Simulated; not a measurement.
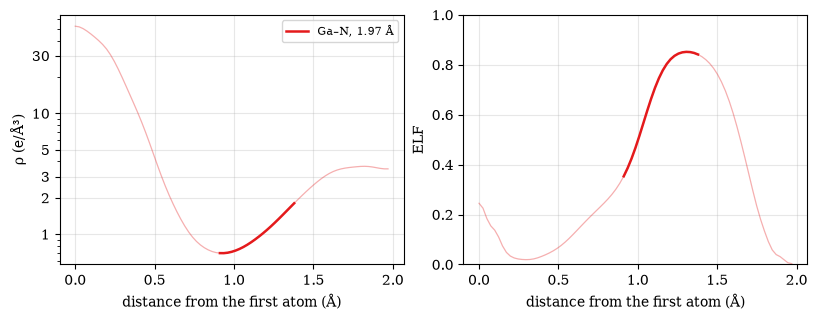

*GaN. Valence electron density and electron localisation function along straight lines between neighbouring atoms. Thin, pale parts lie inside the atomic spheres.*

Space group F-43m; a cell that goes back to a database of computed crystals (as listed there, or changed since), not necessarily the ambient phase.

The calculation used DFT PBE, scalar-relativistic, plane waves, PAW.

Core electrons are frozen (PAW), and the valence fields are smoothed inside the atomic spheres.

Question: What can be read from the curves?

Answer: Ga–N (1.97 Å): ρ is about 0.71 e/Å³ halfway; the ELF peaks at about 0.85 in the valence shell of N, 0.7 Å from its nucleus, and is about 0.45 at the midpoint.

Timing: a run of the PBE single point behind this (32 atoms in its input) took 6 s of wall time on 4 threads of Arm Neoverse V2, with a peak memory of 0.93 GiB. The host was shared with other jobs. The program was a development build.
